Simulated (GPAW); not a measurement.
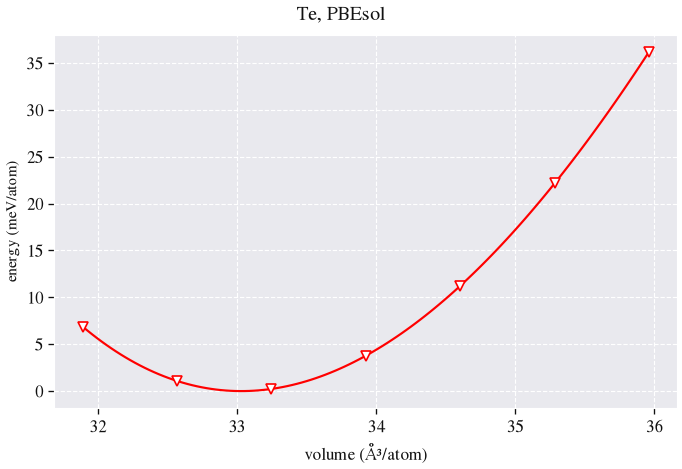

The plot gives the computed energy against volume for Te, space group P3_121 (No. 152).

Structure:
```xyz
3
Lattice="4.4540 0.0000 0.0000 -2.2270 3.8573 0.0000 0.0000 0.0000 5.9240" Properties=species:S:1:pos:R:3 pbc="T T T"
Te    1.6279    2.8197    0.0000
Te   -0.5991    1.0376    3.9493
Te    1.1981    0.0000    1.9747
```

How it was computed, with GPAW 26.7.0: PAW DFT in plane waves, on a grid or in atomic orbitals, no spin polarisation; energies at scaled volumes of the given cell, shape and fractions fixed, counted from the fit's minimum, third-order Birch-Murnaghan fit. Level: PBEsol.

| setting | value |
| --- | --- |
| k mesh | 7×7×5 |
| occupations | Fermi–Dirac |
| smearing width | 0.05 eV |
| potentials | PAW data sets made by gpaw setup for the functional |
| wave cutoff | 600 eV |
| program settings | basis pw |

From this curve and the settings, what does the calculation give for the pressure at the same points?

The pressure falls from 1.98 GPa at volume 31.89 Å³/atom to −3.66 GPa at 35.96 Å³/atom, and changes sign near 33.03 Å³/atom.

```tsv
volume (Å³/atom)	pressure (GPa)
31.89	1.98
32.57	0.75
33.25	-0.35
33.93	-1.33
34.60	-2.20
35.28	-2.97
35.96	-3.66
```

Limits of the calculation: the atomic fractions, and in a volume scan the shape, are frozen while scaling, which makes layered, chain and framework solids too stiff.

The PBEsol equation of state behind this (3 atoms in its input) took 7.5 min on one thread of Arm Neoverse V2. The host was shared with other jobs, which can slow a run.
